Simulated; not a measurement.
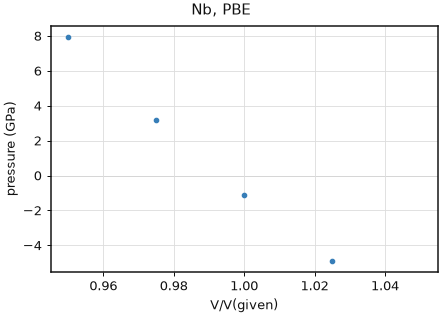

Plotted: pressure against V/V(given) for Nb, space group Fm-3m (No. 225).

Cell as given: a = 2.991 Å, b = 2.991 Å, c = 2.991 Å, α = 60.00°, β = 60.00°, γ = 60.00°; 1 atom.

Computed with an electronic-structure code: periodic Kohn-Sham DFT of a crystal at fixed atoms, scaled to the stated factor times the given cell; pressure positive in compression. Level: PBE.

method frozen-core PAW; relativity scalar; k mesh 13×13×13; occupations Fermi–Dirac; smearing width 0.08 eV; wave cutoff 420 eV; PAW set soft_2.

V(given) is 18.92 Å³/atom.

The point at V/V(given) 1.050 is left out of the plot. What does the calculation give there?

```csv
V/V(given),pressure (GPa)
1.050,-8.2
```

Cost: 5 timed runs behind this needed 1.9 to 4.6 s of wall time each (median 2.2 s), on one thread of Arm Neoverse V2. The hosts were shared with other jobs. The program was a development build.
